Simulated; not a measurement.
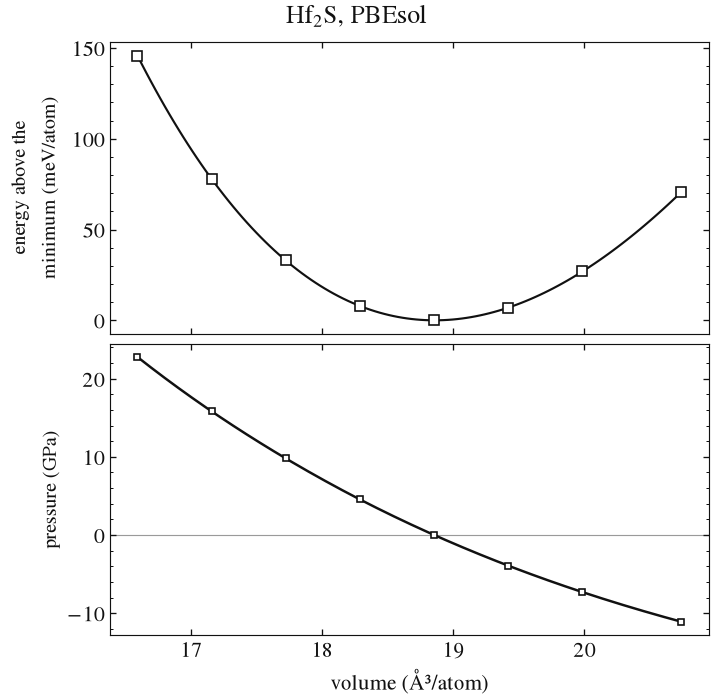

Method: third-order Birch-Murnaghan fit to density functional energies at scaled volumes of the given relaxed cell, shape and atoms relaxed at each volume (as far as symmetry leaves them free); energies count from the fitted minimum; plane waves with PAW datasets, Γ-centred k mesh. Level: PBEsol, no spin polarisation.

wave cutoff 420 eV; k mesh 12×12×4; occupations Gaussian; smearing width 0.1 eV.

Cell as given: a = 3.347 Å, b = 3.347 Å, c = 11.664 Å, α = 90.00°, β = 90.00°, γ = 120.00°; 6 atoms.

Caption: Energy above the minimum and pressure against volume for Hf₂S, space group P6_3/mmc (No. 194).

A third-order Birch–Murnaghan fit gives V0 = 18.86 Å³/atom, B0 = 140 GPa and B′ = 3.7. The energy above the minimum is 145.7 meV/atom at volume 16.592 Å³/atom and 70.6 meV/atom at 20.740 Å³/atom; the lowest computed point is at volume 18.855 Å³/atom (0.0 meV/atom), and no other minimum shows. The pressure falls from 22.79 GPa at volume 16.592 Å³/atom to −11.10 GPa at 20.740 Å³/atom, and changes sign near 18.86 Å³/atom. The solid is metallic at every point.

Wall times with 6 atoms in the input, where recorded: PBEsol cell relaxation, 83 s on 2 threads; PBEsol fixed-volume relaxation (7 runs), 99 s to 2.4 min each on one thread. They ran on Arm Neoverse V2. This isn't a like-for-like benchmark. The hosts were shared with other jobs. The program was a development build.
